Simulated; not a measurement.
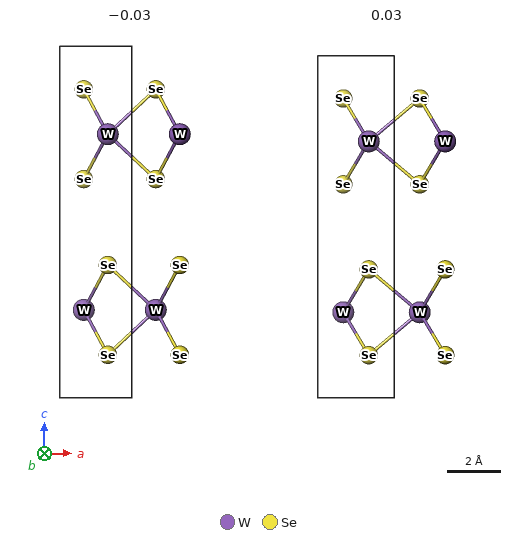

Crystalline WSe2 (set up in P6_3/mmc), under biaxial strain in the a–b plane (c and atoms relaxed), with energies (extrapolated to zero smearing) counted from the relaxed crystal, which is the row at zero. The picture shows the first and the last member. A ball-and-stick model of the cell of the calculation, repeated 2 × 1 × 1 with one cell outlined, seen along the b axis.

Computed with an electronic-structure code: DFT PBEsol, scalar-relativistic, plane waves, PAW. (plane-wave cutoff 420 eV; k-point mesh 12 × 12 × 2; occupations gaussian; smearing width 0.02 eV; no spin polarisation; force threshold 0.008 eV/Å)

```csv
strain,energy (meV/atom),a (Å),c (Å),band gap (eV)
−0.03,28.17,3.173,13.414,0.94
−0.02,12.24,3.206,13.351,1.01
−0.01,2.99,3.238,13.295,1.06
0.0,0.00,3.271,13.224,1.02
0.01,?,?,?,?
0.02,11.23,3.337,13.113,0.97
0.03,24.76,3.369,13.048,0.85
```

**Fill in the missing row.**

A parabola through three neighbouring rows (0.0, 0.02, 0.03) gives, with Lagrange weights, (0.3333)(0.00) + (1.0000)(11.23) + (−0.3333)(24.76) = 2.98 meV/atom. The calculation gives 2.86 meV/atom (a = 3.304 Å, c = 13.166 Å). The estimate is 0.12 meV/atom too high. For the gap a parabola through the rows 0.0, 0.02, 0.03 gives 1.03 eV, and the calculation 0.99 eV (semilocal gaps, lower than measured ones as a rule). From the first member to the last: W–W 3.173 → 3.369 Å, Se–W 2.508 → 2.543 Å.

The whole series:

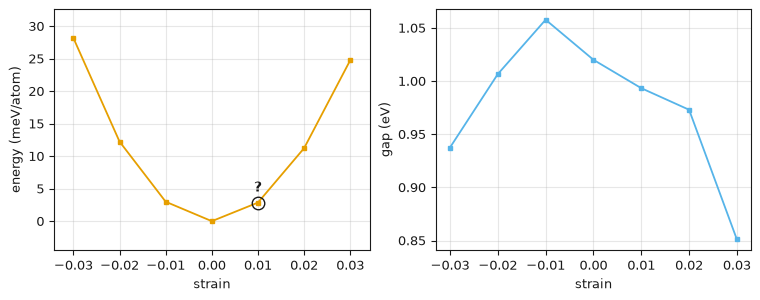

Wall times with 6 atoms in the input, where recorded: PBEsol single point, 12 s on one thread of Arm Neoverse V1; PBEsol cell relaxation (6 runs), 89 s to 2.1 min each on one thread of Intel Xeon at 2.5 GHz (Skylake/Cascade Lake). Launch command: `dft run input.yaml --threads 1 --pin off --max-ram 2560MiB --backend cpu --events-out ev --progress --plain --runs-dir out`. This isn't a like-for-like benchmark. The hosts were shared, and the program was a development build.
